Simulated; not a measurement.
```
Cu
1.0
     0.00000    1.80750   -1.80750
    -3.61500    0.00000    0.00000
     0.00000    7.58355    7.58355
Cu
8
Direct
  0.50000 0.50000 0.91710
  0.00000 0.00000 0.08290
  0.50000 0.50000 0.20207
  0.00000 0.00000 0.32124
  0.50000 0.50000 0.44041
  0.00000 0.00000 0.55959
  0.50000 0.50000 0.67876
  0.00000 0.00000 0.79793
```

Space group Pmmn; not relaxed (largest force 0.8 eV/Å); computed pressure about −2 GPa in this cell; computed without spin polarisation.

Level of theory: DFT PBE, scalar-relativistic, plane waves, PAW.

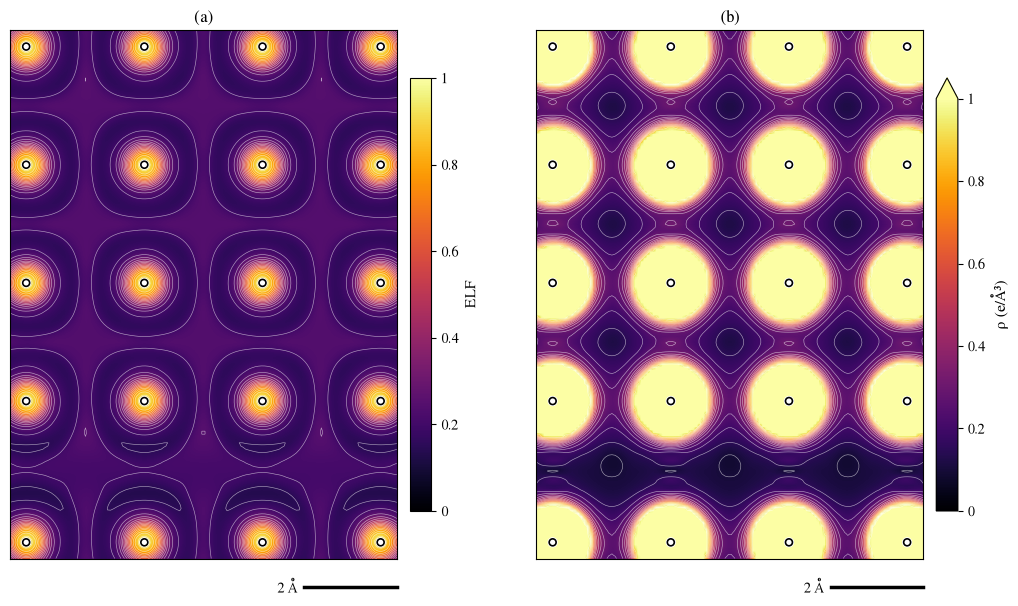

Cu. (a) electron localisation function; (b) valence pseudo-density on the (010) plane of the conventional cell. Circles mark the nuclei in the plane (Cu).

The density is the valence pseudo-density of a PAW calculation; it isn't the true density close to the nuclei.

Q: Read the bonding off the picture.

A:
- The plane passes through Cu nuclei.
- Cu–Cu (2.56 Å): ρ at the midpoint is about 0.26 e/Å³; the ELF is about 0.20 at the midpoint (no localised pair shows between them).
- Between the atoms the lowest density in this plane is 0.09 e/Å³.
- The features right at Cu lie inside the PAW spheres, where the map follows smoothed inner orbitals and isn't to be read closely.

Timing: the PBE single point behind this (8 atoms in its input) needed 2.1 min (wall time) on 2 threads of Intel Xeon at 2.5 GHz (Skylake/Cascade Lake), with a peak memory of 1.4 GiB. Launch command: `dft run input.yaml --threads 2 --pin off --max-ram 5120MiB --backend cpu --events-out ev --progress --plain --runs-dir out`. The host was shared, so the time is rough. The program was a development build.
